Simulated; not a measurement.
W3HS6: geometry relaxation (part 1 of 4)

W3HS6 (slab, 10 atoms in the cell), computed with DFT PBEsol, scalar-relativistic, plane waves, PAW, spin-polarised.

The structure derives from an entry of the Crystallography Open Database. The input holds or restrains some coordinates. It belongs to a series of runs on one base structure; here: H put at a hollow S-S-S site.

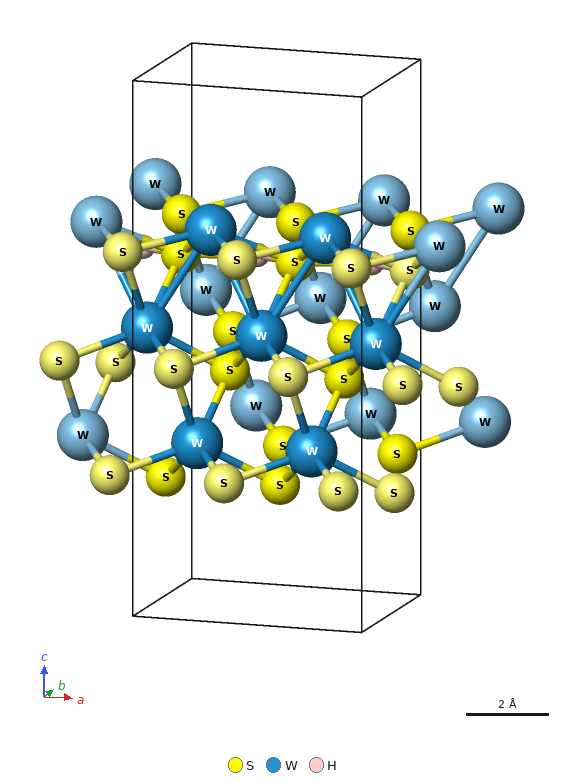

Figure 1. The input geometry (ball-and-stick view of the 2 × 1 repeat of the cell, with the vacuum cut short, seen slightly off an axis; neighbours outside the cell are drawn fainter). An atom can appear more than once, as a periodic image.

Input file
```yaml
crystal:
  lattice:
    - [3.1476068045, 0.0, 0.0]
    - [-1.5738034023, 6.4349390115, 0.0]
    - [0.0, 0.0, 25.5179716437]
  atoms:
    - { symbol: S, position: [0.14145359, 0.28290718, 0.3330985753] }
    - { symbol: S, position: [0.9004252594, 0.8008505187, 0.3504372185] }
    - { symbol: W, position: [0.5308948236, 0.0617896473, 0.3770198047] }
    - { symbol: S, position: [0.6713612265, 0.342722453, 0.4388513177] }
    - { symbol: S, position: [0.4303328959, 0.8606657918, 0.4561899608] }
    - { symbol: W, position: [0.0610648095, 0.1222307704, 0.4839122995] }
    - { symbol: S, position: [0.2066757929, 0.4135705099, 0.5463711075] }
    - { symbol: S, position: [0.9564383814, 0.9131055188, 0.5646020387] }
    - { symbol: W, position: [0.5890163075, 0.1782317724, 0.5813716533] }
    - { symbol: H, position: [0.7899299891, 0.5800821795, 0.5437511083], spin: 1.0 }
basis:
  ecutwfc: 420
kpoints:
  mp_grid: { grid: [9, 4, 1] }
hamiltonian:
  xc: pbesol
scf:
  occupations: { method: gaussian, width: 0.05 }
output:
  forces: true
  eigenvalues: true
  populations: true
  write_density: true
  write_potential: true
  elf: true
  volumetric_format: npy
magnetization:
  spin_polarized: true
relax:
  adjacent_minimum: "off"
  f_tol: 0.03
  max_steps: 70
  constraints: [{ sites: [0, 1, 2, 3, 4] }]
efield:
  axis: 3
  dipole_correction: true
  ramp_width: 0.04
```

Launched with:
```bash
dft run input.yaml --threads 2 --pin off --max-ram 5120MiB --backend cpu --events-out ev --progress --plain --runs-dir out
```

Log
```
Engine: dft, x86_64-unknown-linux-gnu
Pseudopotentials: kind: paw
Pseudopotential: S, paw, valence charge 6, recommended cutoff 420 eV (normal), S.paw
Pseudopotential: W, paw, valence charge 14, recommended cutoff 420 eV (normal), W.paw
Pseudopotential: H, paw, valence charge 1, recommended cutoff 420 eV (normal), H.paw
Functional definition: PBEsol
  exchange = pbesol_x
  correlation = pbesol_c
Crystal: 10 atoms, lattice volume = 516.858 Å³
Basis set: ecut = 420 eV, 10069 PW (Γ), exchange–correlation on 48×90×360 points (8 copies of the dense FFT grid, shifted against one another)
Bands: 50, of which v1, the nominal top of the filled ones, is band 40 counted from 1 (39 counted from 0)
Symmetry: 1 space group operations
k-points: 19 of 36 (time reversal used)
Non-local potential: S, projectors of the file, l = 0: 2, l = 1: 2, l = 2: 2
Non-local potential: W, projectors of the file, l = 0: 3, l = 1: 2, l = 2: 2, l = 3: 1
Non-local potential: H, projectors of the file, l = 0: 2, l = 1: 1
PAW form: soft (Blöchl's): semilocal exchange-correlation on the pseudo side does not see the compensation charge
PAW frozen core: S, regenerated for the run's functional, and the local potential with it (the file was generated under x = pbe(κ = 0.804, μ = 0.2195149727645171), c = pbe(β = 0.06672455060314922))
PAW frozen core: W, regenerated for the run's functional, and the local potential with it (the file was generated under x = pbe(κ = 0.804, μ = 0.2195149727645171), c = pbe(β = 0.06672455060314922))
PAW one-centre angular grid: S, 110 points (default); XC on 64 Gauss nodes
PAW one-centre angular grid: W, 590 points (default); XC on 64 Gauss nodes
PAW one-centre angular grid: H, 110 points (default); XC on 64 Gauss nodes
Initial density: superposition of atomic densities (neutral atoms: chi_scale 0, normalization atom)
Starting moments: Σ|m| = 1 μB on 1 of 10 sites
Initial wavefunctions: pseudopotential atomic-orbital guess
Functional: x = pbesol(κ = 0.804, μ = 0.12345679012345678), c = pbesol(β = 0.046)
SCF iter   1: F=—  HF=-36098.033814 eV  |F-HF|=—  |Δ(HF+E_count)|=         —  Δρ=1.52e-2 (↑1.50e-2 ↓1.52e-2)  dr2=1.58e1  dr2_m=1.12e-1  M=0.786 μB ∫|m|=0.816 μB  β_m=0.30  ethr=3.10e-3  p=-0.000 e·Å  D=-3.61e-7 V/Å  ΔV_dip=0.00 eV  dr2_dipole=4.48e0  V_vac-E_F(+/−)=5.89/5.89 eV  ⟨swp⟩=9.3  Hψ=9127  notcnv=0  defer=4
efield: sawtooth ramp at fractional position 0.9372 (placed from the atoms, in the widest stretch of the axis that holds none; the zero of the levels goes with the place), width 0.0400; the density the first Hamiltonian is built on has a dipole p = -0.000 e·Å; the dipole correction subtracts the counter field D = -3.61e-7 V/Å, which shifts the + side's vacuum level by +0.00 eV against the − side's; the planar-averaged density in the ramp window peaks in size at 4.6e-7 e/Å³
preconditioner: auto → LDOS  [metal: Δε(μ)=0.030 eV  Ē_g=8.289 eV  σ=0.050 eV  W_gap=0.32  n_scr=52 (ndim 8)  ℏωp=12.1 eV  f_vac=0.616  D(μ)=6.68/eV (n_scr^D=30)]
spin=Collinear: LDOS preconditioning applied to the charge; magnetization (m = ρ↑ − ρ↓) channel mixes plain (no charge-response kernel on spin).
SCF iter   2: F=—  HF=-36096.552256 eV  |F-HF|=—  |Δ(HF+E_count)|=    1.48e0  Δρ=9.93e-3 (↑9.93e-3 ↓9.84e-3)  dr2=6.24e0  dr2_m=8.22e-2  M=0.596 μB ∫|m|=0.647 μB  β_m=0.30  ethr=3.10e-3  p=0.073 e·Å  D=2.57e-2 V/Å  ΔV_dip=-0.65 eV  dr2_dipole=1.94e0  V_vac-E_F(+/−)=5.26/5.92 eV  ⟨swp⟩=2.7  Hψ=3319  notcnv=0  defer=146  κ⁻¹=1.0e0(r=1)
SCF iter   3: F=—  HF=-36096.006740 eV  |F-HF|=—  |Δ(HF+E_count)|=   5.46e-1  Δρ=6.39e-3 (↑6.39e-3 ↓5.90e-3)  dr2=1.01e0  dr2_m=6.27e-2  M=0.460 μB ∫|m|=0.541 μB  β_m=0.30  ethr=3.10e-3  p=0.208 e·Å  D=7.30e-2 V/Å  ΔV_dip=-1.86 eV  dr2_dipole=1.15e-1  V_vac-E_F(+/−)=4.30/6.17 eV  ⟨swp⟩=3.1  Hψ=3167  notcnv=0  defer=144  κ⁻¹=1.7e-2(r=2)
SCF iter   4: F=—  HF=-36096.003396 eV  |F-HF|=—  |Δ(HF+E_count)|=   3.34e-3  Δρ=4.51e-3 (↑4.51e-3 ↓4.03e-3)  dr2=9.23e-1  dr2_m=4.16e-2  M=0.460 μB ∫|m|=0.536 μB  β_m=0.30  ethr=1.28e-3  p=0.178 e·Å  D=6.24e-2 V/Å  ΔV_dip=-1.59 eV  dr2_dipole=2.95e-1  V_vac-E_F(+/−)=4.59/6.19 eV  ⟨swp⟩=2.4  Hψ=2523  notcnv=0  defer=103  κ⁻¹=5.5e-3(r=3)
SCF iter   5: F=—  HF=-36096.019820 eV  |F-HF|=—  |Δ(HF+E_count)|=   1.64e-2  Δρ=3.04e-3 (↑3.04e-3 ↓3.00e-3)  dr2=4.30e-1  dr2_m=2.97e-2  M=0.356 μB ∫|m|=0.449 μB  β_m=0.30  ethr=1.17e-3  p=0.217 e·Å  D=7.60e-2 V/Å  ΔV_dip=-1.94 eV  dr2_dipole=1.19e-1  V_vac-E_F(+/−)=4.35/6.29 eV  ⟨swp⟩=2.1  Hψ=1958  notcnv=0  defer=103  κ⁻¹=4.6e-3(r=4)
SCF iter   6: F=—  HF=-36096.045808 eV  |F-HF|=—  |Δ(HF+E_count)|=   2.60e-2  Δρ=2.67e-3 (↑2.47e-3 ↓2.67e-3)  dr2=3.98e-1  dr2_m=2.13e-2  M=0.308 μB ∫|m|=0.410 μB  β_m=0.30  ethr=5.44e-4  p=0.219 e·Å  D=7.68e-2 V/Å  ΔV_dip=-1.96 eV  dr2_dipole=1.21e-1  V_vac-E_F(+/−)=4.33/6.29 eV  ⟨swp⟩=1.6  Hψ=2085  notcnv=0  defer=97  κ⁻¹=3.9e-4(r=5)
SCF iter   7: F=—  HF=-36096.061393 eV  |F-HF|=—  |Δ(HF+E_count)|=   1.56e-2  Δρ=2.18e-3 (↑1.93e-3 ↓2.18e-3)  dr2=1.61e-1  dr2_m=1.55e-2  M=0.265 μB ∫|m|=0.374 μB  β_m=0.30  ethr=5.04e-4  p=0.219 e·Å  D=7.66e-2 V/Å  ΔV_dip=-1.95 eV  dr2_dipole=5.00e-2  V_vac-E_F(+/−)=4.33/6.28 eV  ⟨swp⟩=1.1  Hψ=1806  notcnv=0  defer=98  κ⁻¹=3.6e-5(r=6)
SCF iter   8: F=—  HF=-36096.071149 eV  |F-HF|=—  |Δ(HF+E_count)|=   9.76e-3  Δρ=1.63e-3 (↑1.57e-3 ↓1.63e-3)  dr2=2.00e-3  dr2_m=1.18e-2  M=0.233 μB ∫|m|=0.339 μB  β_m=0.70  ethr=2.03e-4  p=0.214 e·Å  D=7.48e-2 V/Å  ΔV_dip=-1.91 eV  dr2_dipole=2.24e-4  V_vac-E_F(+/−)=4.35/6.26 eV  ⟨swp⟩=2.1  Hψ=2588  notcnv=0  defer=99
Mixer restart at iter 8: flushing history
spin-set hold released at iteration 8 (site moments contracting): the magnetisation degrees of freedom join the quasi-Newton model from the next iteration; the mixer history was flushed
SCF iter   9: F=—  HF=-36096.090644 eV  |F-HF|=—  |Δ(HF+E_count)|=   1.95e-2  Δρ=1.13e-3 (↑1.04e-3 ↓1.13e-3)  dr2=1.92e-3  dr2_m=5.31e-3  M=0.165 μB ∫|m|=0.280 μB  β_m=0.61  ethr=2.53e-6  p=0.215 e·Å  D=7.53e-2 V/Å  ΔV_dip=-1.92 eV  dr2_dipole=2.04e-6  V_vac-E_F(+/−)=4.35/6.27 eV  ⟨swp⟩=3.0  Hψ=3835  notcnv=0  defer=93
density mixer auto → msr1: a metal under ldos (density of states about μ 1.10 of a free-electron gas's, 52 screened modes)
SCF iter  10: F=—  HF=-36096.105327 eV  |F-HF|=—  |Δ(HF+E_count)|=   1.47e-2  Δρ=2.87e-4 (↑2.87e-4 ↓2.77e-4)  dr2=3.60e-3  dr2_m=2.40e-4  M=0.078 μB ∫|m|=0.200 μB  β_m=0.70  ethr=2.43e-6  p=0.217 e·Å  D=7.61e-2 V/Å  ΔV_dip=-1.94 eV  dr2_dipole=8.27e-4  V_vac-E_F(+/−)=4.34/6.28 eV  ⟨swp⟩=3.0  Hψ=4010  notcnv=0  defer=93
SCF iter  11: F=—  HF=-36096.105795 eV  |F-HF|=—  |Δ(HF+E_count)|=   4.67e-4  Δρ=2.23e-4 (↑2.23e-4 ↓2.03e-4)  dr2=6.17e-4  dr2_m=1.81e-4  M=0.069 μB ∫|m|=0.204 μB  β_m=0.85  ethr=2.43e-6  p=0.218 e·Å  D=7.65e-2 V/Å  ΔV_dip=-1.95 eV  dr2_dipole=1.16e-4  V_vac-E_F(+/−)=4.33/6.28 eV  ⟨swp⟩=1.7  Hψ=2122  notcnv=0  defer=86
SCF iter  12: F=—  HF=-36096.106480 eV  |F-HF|=—  |Δ(HF+E_count)|=   6.86e-4  Δρ=1.88e-4 (↑1.67e-4 ↓1.88e-4)  dr2=2.39e-4  dr2_m=1.30e-4  M=0.033 μB ∫|m|=0.216 μB  β_m=0.92  ethr=7.82e-7  p=0.219 e·Å  D=7.68e-2 V/Å  ΔV_dip=-1.96 eV  dr2_dipole=6.13e-6  V_vac-E_F(+/−)=4.32/6.28 eV  ⟨swp⟩=2.1  Hψ=2862  notcnv=0  defer=86
SCF iter  13: F=—  HF=-36096.106717 eV  |F-HF|=—  |Δ(HF+E_count)|=   2.37e-4  Δρ=2.02e-4 (↑2.02e-4 ↓1.81e-4)  dr2=7.56e-5  dr2_m=1.69e-4  M=0.006 μB ∫|m|=0.231 μB  β_m=0.50  ethr=3.02e-7  p=0.220 e·Å  D=7.70e-2 V/Å  ΔV_dip=-1.96 eV  dr2_dipole=2.04e-6  V_vac-E_F(+/−)=4.32/6.28 eV  ⟨swp⟩=2.1  Hψ=2795  notcnv=0  defer=86
SCF iter  14: F=-36096.105710 eV  HF=-36096.107781 eV  |F-HF|=2.07e-3  |Δ(HF+E_count)|=   1.06e-3  Δρ=3.18e-4 (↑3.18e-4 ↓2.10e-4)  dr2=1.80e-3  dr2_m=3.07e-4  M=-0.076 μB ∫|m|=0.301 μB  β_m=0.57  ethr=9.57e-8  p=0.220 e·Å  D=7.71e-2 V/Å  ΔV_dip=-1.97 eV  dr2_dipole=6.87e-4  V_vac-E_F(+/−)=4.31/6.28 eV  ⟨swp⟩=3.0  Hψ=4193  notcnv=0  defer=86  recentre
SCF iter  15: F=-36096.105926 eV  HF=-36096.107836 eV  |F-HF|=1.91e-3  |Δ(HF+E_count)|=   5.51e-5  Δρ=3.19e-4 (↑3.19e-4 ↓1.94e-4)  dr2=1.68e-3  dr2_m=2.99e-4  M=-0.074 μB ∫|m|=0.311 μB  β_m=0.46  ethr=9.57e-8  p=0.220 e·Å  D=7.70e-2 V/Å  ΔV_dip=-1.96 eV  dr2_dipole=6.18e-4  V_vac-E_F(+/−)=4.31/6.27 eV  ⟨swp⟩=2.0  Hψ=3060  notcnv=0  defer=86
SCF iter  16: F=-36096.102270 eV  HF=-36096.108532 eV  |F-HF|=6.26e-3  |Δ(HF+E_count)|=   6.96e-4  Δρ=2.85e-4 (↑2.85e-4 ↓1.15e-4)  dr2=4.74e-3  dr2_m=1.41e-4  M=-0.106 μB ∫|m|=0.359 μB  β_m=0.94  ethr=9.57e-8  p=0.219 e·Å  D=7.68e-2 V/Å  ΔV_dip=-1.96 eV  dr2_dipole=1.82e-3  V_vac-E_F(+/−)=4.30/6.26 eV  ⟨swp⟩=3.0  Hψ=3704  notcnv=0  defer=86  recentre
SCF iter  17: F=-36096.107538 eV  HF=-36096.107723 eV  |F-HF|=1.84e-4  |Δ(HF+E_count)|=   8.10e-4  Δρ=2.60e-4 (↑1.93e-4 ↓2.60e-4)  dr2=3.79e-4  dr2_m=2.27e-4  M=-0.056 μB ∫|m|=0.305 μB  β_m=0.71  ethr=9.57e-8  p=0.218 e·Å  D=7.65e-2 V/Å  ΔV_dip=-1.95 eV  dr2_dipole=9.04e-5  V_vac-E_F(+/−)=4.32/6.27 eV  ⟨swp⟩=3.0  Hψ=4119  notcnv=0  defer=86
SCF iter  18: F=-36096.107207 eV  HF=-36096.108251 eV  |F-HF|=1.04e-3  |Δ(HF+E_count)|=   5.28e-4  Δρ=2.00e-4 (↑1.73e-4 ↓2.00e-4)  dr2=1.06e-3  dr2_m=1.29e-4  M=-0.073 μB ∫|m|=0.342 μB  β_m=0.36  ethr=9.57e-8  p=0.218 e·Å  D=7.63e-2 V/Å  ΔV_dip=-1.95 eV  dr2_dipole=1.74e-4  V_vac-E_F(+/−)=4.32/6.26 eV  ⟨swp⟩=3.0  Hψ=4031  notcnv=0  defer=86  recentre
SCF iter  19: F=-36096.108226 eV  HF=-36096.108151 eV  |F-HF|=7.51e-5  |Δ(HF+E_count)|=   9.99e-5  Δρ=1.98e-4 (↑1.73e-4 ↓1.98e-4)  dr2=9.39e-5  dr2_m=1.58e-4  M=-0.075 μB ∫|m|=0.336 μB  β_m=0.49  ethr=9.57e-8  p=0.218 e·Å  D=7.63e-2 V/Å  ΔV_dip=-1.95 eV  dr2_dipole=1.97e-5  V_vac-E_F(+/−)=4.32/6.27 eV  ⟨swp⟩=2.0  Hψ=3241  notcnv=0  defer=86
SCF iter  20: F=-36096.107907 eV  HF=-36096.108534 eV  |F-HF|=6.27e-4  |Δ(HF+E_count)|=   3.83e-4  Δρ=8.69e-5 (↑3.55e-5 ↓8.69e-5)  dr2=4.80e-4  dr2_m=1.24e-5  M=-0.100 μB ∫|m|=0.397 μB  β_m=0.54  ethr=9.57e-8  p=0.216 e·Å  D=7.57e-2 V/Å  ΔV_dip=-1.93 eV  dr2_dipole=1.75e-4  V_vac-E_F(+/−)=4.31/6.24 eV  ⟨swp⟩=3.0  Hψ=3981  notcnv=0  defer=86  recentre
SCF iter  21: F=-36096.108520 eV  HF=-36096.108526 eV  |F-HF|=6.20e-6  |Δ(HF+E_count)|=   7.81e-6  Δρ=7.43e-5 (↑5.64e-5 ↓7.43e-5)  dr2=2.47e-5  dr2_m=1.93e-5  M=-0.087 μB ∫|m|=0.370 μB  β_m=0.54  ethr=9.57e-8  p=0.217 e·Å  D=7.59e-2 V/Å  ΔV_dip=-1.94 eV  dr2_dipole=5.56e-6  V_vac-E_F(+/−)=4.32/6.25 eV  ⟨swp⟩=3.0  Hψ=3432  notcnv=0  defer=86
SCF iter  22: F=-36096.108525 eV  HF=-36096.108568 eV  |F-HF|=4.35e-5  |Δ(HF+E_count)|=   4.19e-5  Δρ=2.55e-5 (↑1.47e-5 ↓2.55e-5)  dr2=3.43e-5  dr2_m=1.40e-6  M=-0.094 μB ∫|m|=0.388 μB  β_m=0.53  ethr=2.85e-8  p=0.216 e·Å  D=7.57e-2 V/Å  ΔV_dip=-1.93 eV  dr2_dipole=1.20e-5  V_vac-E_F(+/−)=4.32/6.25 eV  ⟨swp⟩=25.7  Hψ=22672  notcnv=0
SCF iter  23: F=-36096.108568 eV  HF=-36096.108571 eV  |F-HF|=3.53e-6  |Δ(HF+E_count)|=   3.16e-6  Δρ=1.10e-5 (↑8.95e-6 ↓1.10e-5)  dr2=3.06e-6  dr2_m=4.19e-7  M=-0.092 μB ∫|m|=0.386 μB  β_m=0.77  ethr=2.85e-8  p=0.216 e·Å  D=7.57e-2 V/Å  ΔV_dip=-1.93 eV  dr2_dipole=1.19e-6  V_vac-E_F(+/−)=4.32/6.25 eV  ⟨swp⟩=11.7  Hψ=16199  notcnv=0
SCF iter  24: F=-36096.108570 eV  HF=-36096.108572 eV  |F-HF|=2.73e-6  |Δ(HF+E_count)|=   1.05e-6  Δρ=7.92e-6 (↑4.52e-6 ↓7.92e-6)  dr2=2.25e-6  dr2_m=1.45e-7  M=-0.090 μB ∫|m|=0.384 μB  β_m=0.66  ethr=3.87e-9  p=0.216 e·Å  D=7.57e-2 V/Å  ΔV_dip=-1.93 eV  dr2_dipole=7.80e-7  V_vac-E_F(+/−)=4.32/6.25 eV  ⟨swp⟩=13.6  Hψ=16991  notcnv=0
SCF iter  25: F=-36096.108570 eV  HF=-36096.108572 eV  |F-HF|=2.04e-6  |Δ(HF+E_count)|=   2.08e-7  Δρ=6.71e-6 (↑2.73e-6 ↓6.71e-6)  dr2=1.63e-6  dr2_m=9.26e-8  M=-0.090 μB ∫|m|=0.385 μB  β_m=0.83  ethr=2.85e-9  p=0.216 e·Å  D=7.57e-2 V/Å  ΔV_dip=-1.93 eV  dr2_dipole=5.99e-7  V_vac-E_F(+/−)=4.32/6.25 eV  ⟨swp⟩=10.6  Hψ=13950  notcnv=0
SCF iter  26: F=-36096.108573 eV  HF=-36096.108573 eV  |F-HF|=1.02e-7  |Δ(HF+E_count)|=   3.39e-7  Δρ=1.97e-6 (↑1.42e-6 ↓1.97e-6)  dr2=9.98e-8  dr2_m=1.02e-8  M=-0.090 μB ∫|m|=0.386 μB  ethr=2.06e-9  p=0.216 e·Å  D=7.57e-2 V/Å  ΔV_dip=-1.93 eV  dr2_dipole=2.96e-8  V_vac-E_F(+/−)=4.32/6.25 eV  ⟨swp⟩=12.1  Hψ=15649  notcnv=0
at 2 of the mixer's solves, the last at iteration 14, it left a direction of its history that read negative out of its fit and stepped the other way along it
SCF 1 converged in 26 iterations: F = -36096.108573 eV  dr2 = 9.98e-8
  greatest PAW one-centre occupation: 1.000 electrons in one spin orbital (limit 2), on the W atom at site 2 (counted from 0), in its partial waves of l = 0
relax step   1: F+E_penalty+E_count = -36096.10857272 eV  Δ(F+E_penalty+E_count) = +0.000e0 eV  max|allowed force component| = 1.318e0 eV/Å  Δτ_max = 0.0000 Å  (26 SCF iters, dr2 threshold 2.25e-5 eV, accepted)
Initial density: handed on by an earlier stage of this run
Starting moments: Σ|m| = 1 μB on 1 of 10 sites; this step starts from the density that it was given
Initial wavefunctions: those handed on with the density
iter 1 solved again at ethr=6.85e-4 eV; its pass at ethr=3.10e-3 eV (dr2=5.41e-1 eV) is discarded
```

Run time: the PBEsol relaxation behind this (10 atoms in its input) needed 18 min (wall time) on 2 threads of Intel Xeon 6975P-C (Granite Rapids), with a peak memory of 1.2 GiB. The host was shared with other jobs. The program was a development build.
